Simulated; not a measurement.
Run report: KNbO3, elastic-constant calculation (part 1 of 2)

System: KNbO3 (Pm-3m, 5 atoms in the cell).
Method: DFT, PBEsol, all-electron LAPW, no spin polarisation.

The structure derives from a Materials Project entry. Figures and captions count atoms from 1; the log counts them from 0 in places.

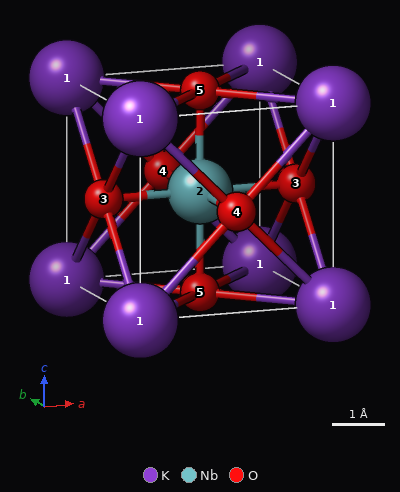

**Figure 1.** The input geometry (ball-and-stick view of the cell of the calculation, seen slightly off an axis; atoms are numbered from 1 in the order of the input).

## Input file
```yaml
crystal:
  lattice:
    - [3.98648895416, 0.0, 0.0]
    - [0.0, 3.98648895416, 0.0]
    - [0.0, 0.0, 3.98648895416]
  atoms:
    - { symbol: K, position: [0.0, 0.0, 0.0] }
    - { symbol: Nb, position: [0.5, 0.5, 0.5] }
    - { symbol: O, position: [0.0, 0.5, 0.5] }
    - { symbol: O, position: [0.5, 0.0, 0.5] }
    - { symbol: O, position: [0.5, 0.5, 0.0] }
kpoints:
  mp_grid: { grid: [6, 6, 6] }
scf:
  occupations: { method: fixed }
  n_extra_bands: 4
hamiltonian:
  xc: pbesol
  pseudopotentials: { kind: all_electron, lapw: { basis_error: 0.001 } }
elastic:
  mode: relaxed_ion
  stencil: two_point
  amplitude: 0.005
```

Run on 2 threads of Intel Xeon (Sapphire Rapids), 16 GiB of memory available, shared host.

Launch command:
```bash
dft run input.yaml --threads 2 --pin off --max-ram 6144MiB --backend cpu --events-out ev --progress --plain --runs-dir out
```

## The program's output
```
LAPW: plane waves up to 10.472 Å⁻¹, error target 1.0e-3 eV per atom; small_component_spin mean_spin; O in spheres of 0.898 Å, 8 of its electrons in bands, Dirac shells []; K in spheres of 1.036 Å, 17 of its electrons in bands, Dirac shells []; Nb in spheres of 1.036 Å, 31 of its electrons in bands, Dirac shells [] (how accurate: hamiltonian.pseudopotentials.lapw.basis_error, Limitations)
scf.n_extra_bands = 4 over 36 filled bands (N_el = 72.0): the run solves 40 bands
Engine: dft, x86_64-unknown-linux-gnu
Pseudopotentials: kind: all_electron
Pseudopotential: K, LAPW, valence charge 17, lapw/all_electron/scalar/gaussian/K, Koelling and Harmon's equation, gaussian nucleus
Pseudopotential: Nb, LAPW, valence charge 31, lapw/all_electron/scalar/gaussian/Nb, Koelling and Harmon's equation, gaussian nucleus
Pseudopotential: O, LAPW, valence charge 8, lapw/all_electron/scalar/gaussian/O, Koelling and Harmon's equation, gaussian nucleus
Functional definition: PBEsol
  exchange = pbesol_x
  correlation = pbesol_c
davidson cushion auto → on  (no smearing: the cushion is to keep the highest requested band from converging to the state above it; pin scf.eigensolver.cushion to override)
Crystal: 5 atoms, lattice volume = 63.354 Å³
Basis set: ecut = 417.802338762162 eV, 1237 PW (Γ), exchange–correlation at level 2
Bands: 40, of which v1, the nominal top of the filled ones, is band 36 counted from 1 (35 counted from 0)
Symmetry: 48 space group operations
Space group: Pm-3m (ITA 221), of the structure as read, at distance tolerance 4.0e-5 Å
k-points: 20 of 216
Non-local potential: K, projectors of the file, none
Non-local potential: Nb, projectors of the file, none
Non-local potential: O, projectors of the file, none
Initial density: superposition of atomic densities (chi_scale 0.1, normalization cell, long waves kept (reshape's long-wave potential 0.00 eV rms))
Initial wavefunctions: plane waves of lowest kinetic energy (no species holds an atomic orbital)
Functional: x = pbesol(κ = 0.804, μ = 0.12345679012345678), c = pbesol(β = 0.046)
iter 1 solved again at ethr=2.78e-2 eV; its pass at ethr=1.00e-1 eV (dr2=2.00e1 eV) is discarded
SCF iter   1: F=—  HF=-126391.211891 eV  |F-HF|=—  |Δ(HF+E_count)|=         —  Δρ=1.59e-1  dr2=2.00e1  ethr=2.78e-2  ⟨swp⟩=2.0  Hψ=5254  notcnv=0
preconditioner: auto → Resta (q_TF=auto, 2.787 Å⁻¹)  ε∞=3.4  [insulator: Δε(μ)=6.534 eV  Ē_g=18.524 eV  n_scr=26 (ndim 8)  ℏωp=28.8 eV  f_vac=0.014  ε∞_Penn≈3.4]
iter 2 solved again at ethr=5.28e-4 eV; its pass at ethr=2.78e-2 eV (dr2=3.80e-1 eV) is discarded
SCF iter   2: F=—  HF=-126383.515819 eV  |F-HF|=—  |Δ(HF+E_count)|=    7.70e0  Δρ=3.63e-2  dr2=3.81e-1  ethr=5.28e-4  ⟨swp⟩=2.1  Hψ=4195  notcnv=0
SCF iter   3: F=—  HF=-126382.661940 eV  |F-HF|=—  |Δ(HF+E_count)|=   8.54e-1  Δρ=3.53e-2  dr2=1.07e0  ethr=5.28e-4  ⟨swp⟩=3.0  Hψ=2765  notcnv=0
SCF iter   4: F=—  HF=-126382.726574 eV  |F-HF|=—  |Δ(HF+E_count)|=         —  Δρ=3.04e-2  dr2=8.81e-1  ethr=5.28e-4  ⟨swp⟩=3.0  Hψ=2688  notcnv=0
the basis was enlarged: its passes take 121.8 KiB over the memory plan, 2 of 2 planned eigensolver slots
SCF iter   5: F=—  HF=-126382.489848 eV  |F-HF|=—  |Δ(HF+E_count)|=   2.37e-1  Δρ=1.14e-2  dr2=1.18e-1  ethr=5.28e-4  ⟨swp⟩=3.0  Hψ=2339  notcnv=0
SCF iter   6: F=—  HF=-126382.451517 eV  |F-HF|=—  |Δ(HF+E_count)|=   3.83e-2  Δρ=8.35e-4  dr2=7.30e-4  ethr=1.64e-4  ⟨swp⟩=3.0  Hψ=2553  notcnv=0
SCF iter   7: F=—  HF=-126382.451386 eV  |F-HF|=—  |Δ(HF+E_count)|=   1.31e-4  Δρ=8.26e-4  dr2=6.67e-4  ethr=1.01e-6  ⟨swp⟩=3.1  Hψ=2550  notcnv=0
SCF iter   8: F=—  HF=-126382.451202 eV  |F-HF|=—  |Δ(HF+E_count)|=   1.83e-4  Δρ=1.31e-4  dr2=1.81e-5  ethr=9.27e-7  ⟨swp⟩=3.0  Hψ=2559  notcnv=0
SCF iter   9: F=—  HF=-126382.451199 eV  |F-HF|=—  |Δ(HF+E_count)|=   3.34e-6  Δρ=1.71e-5  dr2=2.78e-7  ethr=2.52e-8  ⟨swp⟩=3.0  Hψ=2571  notcnv=0
SCF iter  10: F=—  HF=-126382.451199 eV  |F-HF|=—  |Δ(HF+E_count)|=   4.14e-8  Δρ=4.92e-6  dr2=2.19e-8  ethr=3.86e-10  ⟨swp⟩=3.0  Hψ=2617  notcnv=0
SCF iter  11: F=—  HF=-126382.451199 eV  |F-HF|=—  |Δ(HF+E_count)|=   8.13e-9  Δρ=1.07e-6  dr2=6.31e-10  ethr=3.05e-11  ⟨swp⟩=3.0  Hψ=2584  notcnv=0
SCF iter  12: F=—  HF=-126382.451199 eV  |F-HF|=—  |Δ(HF+E_count)|=  5.82e-10  Δρ=1.83e-7  dr2=2.15e-11  ethr=1.36e-11 (applied; sched 1.00e-12)  ⟨swp⟩=2.0  Hψ=2480  notcnv=0
SCF iter  13: F=—  HF=-126382.451199 eV  |F-HF|=—  |Δ(HF+E_count)|=  1.46e-11  Δρ=7.72e-8  dr2=3.66e-12  ethr=1.36e-11 (applied; sched 1.00e-12)  ⟨swp⟩=2.0  Hψ=2480  notcnv=0
SCF iter  14: F=—  HF=-126382.451199 eV  |F-HF|=—  |Δ(HF+E_count)|=  1.89e-10  Δρ=1.98e-8  dr2=2.73e-13  ethr=1.36e-11 (applied; sched 1.00e-12)  ⟨swp⟩=2.0  Hψ=2480  notcnv=0
SCF iter  15: F=-126382.451199 eV  HF=-126382.451199 eV  |F-HF|=4.37e-11  |Δ(HF+E_count)|=  1.46e-10  Δρ=2.72e-9  dr2=4.19e-15  ethr=1.36e-11 (applied; sched 1.00e-12)  ⟨swp⟩=2.0  Hψ=2480  notcnv=0
SCF 1 converged in 15 iterations: F = -126382.451199 eV  dr2 = 4.19e-15
Crystal: 5 atoms, lattice volume = 63.037 Å³
Basis set: ecut = 419.20084194399055 eV, 1237 PW (Γ), exchange–correlation at level 2
Symmetry: 16 space group operations
k-points: 40 of 216
Initial density: handed on by an earlier stage of this run
Initial wavefunctions: plane waves of lowest kinetic energy (no species holds an atomic orbital; no wavefunctions were taken with the density)
iter 1 solved again at ethr=2.35e-7 eV; its pass at ethr=1.00e-1 eV (dr2=1.69e-4 eV) is discarded
SCF iter   1: F=—  HF=-126382.449258 eV  |F-HF|=—  |Δ(HF+E_count)|=         —  Δρ=6.11e-4  dr2=2.32e-4  ethr=2.35e-7  ⟨swp⟩=5.3  Hψ=13761  notcnv=0
preconditioner: auto → Resta (q_TF=auto, 2.789 Å⁻¹)  ε∞=5.2  [insulator: Δε(μ)=1.510 eV  Ē_g=12.865 eV  n_scr=26 (ndim 8)  ℏωp=26.5 eV  f_vac=0.077  ε∞_Penn≈5.2]
SCF iter   2: F=—  HF=-126382.449151 eV  |F-HF|=—  |Δ(HF+E_count)|=   1.07e-4  Δρ=3.34e-4  dr2=1.01e-4  ethr=2.35e-7  ⟨swp⟩=3.0  Hψ=5381  notcnv=0
SCF iter   3: F=—  HF=-126382.449122 eV  |F-HF|=—  |Δ(HF+E_count)|=   2.93e-5  Δρ=1.96e-4  dr2=2.29e-5  ethr=1.41e-7  ⟨swp⟩=2.9  Hψ=5044  notcnv=0
SCF iter   4: F=—  HF=-126382.449118 eV  |F-HF|=—  |Δ(HF+E_count)|=   4.12e-6  Δρ=1.04e-4  dr2=8.17e-6  ethr=3.18e-8  ⟨swp⟩=2.0  Hψ=4962  notcnv=0
iter 5 solved again at ethr=1.03e-9 eV; its pass at ethr=1.13e-8 eV (dr2=7.41e-7 eV) is discarded
SCF iter   5: F=—  HF=-126382.449116 eV  |F-HF|=—  |Δ(HF+E_count)|=   1.21e-6  Δρ=3.13e-5  dr2=7.38e-7  ethr=1.03e-9  ⟨swp⟩=2.0  Hψ=8662  notcnv=0
SCF iter   6: F=—  HF=-126382.449116 eV  |F-HF|=—  |Δ(HF+E_count)|=   2.29e-8  Δρ=8.82e-6  dr2=7.92e-8  ethr=1.02e-9  ⟨swp⟩=2.8  Hψ=5038  notcnv=0
SCF iter   7: F=—  HF=-126382.449116 eV  |F-HF|=—  |Δ(HF+E_count)|=   9.95e-9  Δρ=5.54e-6  dr2=2.59e-8  ethr=1.10e-10  ⟨swp⟩=3.0  Hψ=5287  notcnv=0
SCF iter   8: F=—  HF=-126382.449116 eV  |F-HF|=—  |Δ(HF+E_count)|=   4.53e-9  Δρ=1.88e-6  dr2=3.74e-9  ethr=3.60e-11  ⟨swp⟩=2.7  Hψ=5026  notcnv=0
SCF iter   9: F=—  HF=-126382.449116 eV  |F-HF|=—  |Δ(HF+E_count)|=   1.96e-9  Δρ=4.64e-7  dr2=1.81e-10  ethr=1.39e-11 (applied; sched 5.19e-12)  ⟨swp⟩=2.5  Hψ=4988  notcnv=0
SCF iter  10: F=—  HF=-126382.449116 eV  |F-HF|=—  |Δ(HF+E_count)|=  4.37e-11  Δρ=7.61e-8  dr2=4.60e-12  ethr=1.36e-11 (applied; sched 1.00e-12)  ⟨swp⟩=2.0  Hψ=4960  notcnv=0
SCF iter  11: F=—  HF=-126382.449116 eV  |F-HF|=—  |Δ(HF+E_count)|=  1.46e-10  Δρ=2.51e-8  dr2=6.61e-13  ethr=1.36e-11 (applied; sched 1.00e-12)  ⟨swp⟩=2.0  Hψ=4960  notcnv=0
SCF iter  12: F=-126382.449116 eV  HF=-126382.449116 eV  |F-HF|=2.91e-11  |Δ(HF+E_count)|=  1.46e-11  Δρ=8.58e-9  dr2=7.09e-14  ethr=1.36e-11 (applied; sched 1.00e-12)  ⟨swp⟩=2.0  Hψ=4960  notcnv=0
SCF 2 converged in 12 iterations: F = -126382.449116 eV  dr2 = 7.09e-14
Crystal: 5 atoms, lattice volume = 63.670 Å³
Basis set: ecut = 416.41544143727066 eV, 1237 PW (Γ), exchange–correlation at level 2
iter 1 solved again at ethr=6.68e-7 eV; its pass at ethr=1.00e-1 eV (dr2=4.81e-4 eV) is discarded
SCF iter   1: F=—  HF=-126382.449286 eV  |F-HF|=—  |Δ(HF+E_count)|=         —  Δρ=5.96e-4  dr2=2.24e-4  ethr=6.68e-7  ⟨swp⟩=4.9  Hψ=13206  notcnv=0
preconditioner: auto → Resta (q_TF=auto, 2.785 Å⁻¹)  ε∞=5.2  [insulator: Δε(μ)=1.515 eV  Ē_g=12.808 eV  n_scr=26 (ndim 8)  ℏωp=26.3 eV  f_vac=0.077  ε∞_Penn≈5.2]
SCF iter   2: F=—  HF=-126382.449185 eV  |F-HF|=—  |Δ(HF+E_count)|=   1.01e-4  Δρ=3.28e-4  dr2=9.94e-5  ethr=3.12e-7  ⟨swp⟩=3.0  Hψ=5305  notcnv=0
SCF iter   3: F=—  HF=-126382.449157 eV  |F-HF|=—  |Δ(HF+E_count)|=   2.81e-5  Δρ=1.93e-4  dr2=2.26e-5  ethr=1.38e-7  ⟨swp⟩=2.9  Hψ=5042  notcnv=0
SCF iter   4: F=—  HF=-126382.449153 eV  |F-HF|=—  |Δ(HF+E_count)|=   4.38e-6  Δρ=1.04e-4  dr2=8.34e-6  ethr=3.13e-8  ⟨swp⟩=2.1  Hψ=4963  notcnv=0
iter 5 solved again at ethr=1.11e-9 eV; its pass at ethr=1.16e-8 eV (dr2=7.98e-7 eV) is discarded
SCF iter   5: F=—  HF=-126382.449151 eV  |F-HF|=—  |Δ(HF+E_count)|=   1.20e-6  Δρ=3.31e-5  dr2=7.94e-7  ethr=1.11e-9  ⟨swp⟩=2.0  Hψ=8656  notcnv=0
SCF iter   6: F=—  HF=-126382.449151 eV  |F-HF|=—  |Δ(HF+E_count)|=   2.55e-8  Δρ=1.44e-5  dr2=1.91e-7  ethr=1.10e-9  ⟨swp⟩=3.0  Hψ=5134  notcnv=0
SCF iter   7: F=—  HF=-126382.449151 eV  |F-HF|=—  |Δ(HF+E_count)|=   5.76e-8  Δρ=5.17e-6  dr2=2.51e-8  ethr=2.66e-10  ⟨swp⟩=3.0  Hψ=5122  notcnv=0
SCF iter   8: F=—  HF=-126382.449151 eV  |F-HF|=—  |Δ(HF+E_count)|=   6.62e-9  Δρ=1.71e-6  dr2=2.99e-9  ethr=3.48e-11  ⟨swp⟩=3.0  Hψ=5129  notcnv=0
SCF iter   9: F=—  HF=-126382.449151 eV  |F-HF|=—  |Δ(HF+E_count)|=   1.21e-9  Δρ=4.17e-7  dr2=1.18e-10  ethr=1.39e-11 (applied; sched 4.15e-12)  ⟨swp⟩=2.5  Hψ=4987  notcnv=0
SCF iter  10: F=—  HF=-126382.449151 eV  |F-HF|=—  |Δ(HF+E_count)|=    0.00e0  Δρ=9.60e-8  dr2=7.18e-12  ethr=1.36e-11 (applied; sched 1.00e-12)  ⟨swp⟩=2.0  Hψ=4960  notcnv=0
SCF iter  11: F=—  HF=-126382.449151 eV  |F-HF|=—  |Δ(HF+E_count)|=  1.02e-10  Δρ=2.33e-8  dr2=4.63e-13  ethr=1.36e-11 (applied; sched 1.00e-12)  ⟨swp⟩=2.0  Hψ=4960  notcnv=0
SCF iter  12: F=—  HF=-126382.449151 eV  |F-HF|=—  |Δ(HF+E_count)|=  1.46e-10  Δρ=1.29e-8  dr2=1.34e-13  ethr=1.36e-11 (applied; sched 1.00e-12)  ⟨swp⟩=2.0  Hψ=4960  notcnv=0
SCF iter  13: F=-126382.449151 eV  HF=-126382.449151 eV  |F-HF|=4.37e-11  |Δ(HF+E_count)|=  1.46e-11  Δρ=3.27e-9  dr2=9.78e-15  ethr=1.36e-11 (applied; sched 1.00e-12)  ⟨swp⟩=2.0  Hψ=4960  notcnv=0
SCF 3 converged in 13 iterations: F = -126382.449151 eV  dr2 = 9.78e-15
Crystal: 5 atoms, lattice volume = 63.353 Å³
Basis set: ecut = 417.80407961430706 eV, 1237 PW (Γ), exchange–correlation at level 2
Symmetry: 8 space group operations
k-points: 52 of 216
iter 1 solved again at ethr=1.76e-7 eV; its pass at ethr=1.00e-1 eV (dr2=1.27e-4 eV) is discarded
```

The run behind this (5 atoms in its input) took 92 s (wall time) on 2 threads of Intel Xeon Platinum 8488C (Sapphire Rapids). The machine was shared, so the time is rough. The program was a development build.
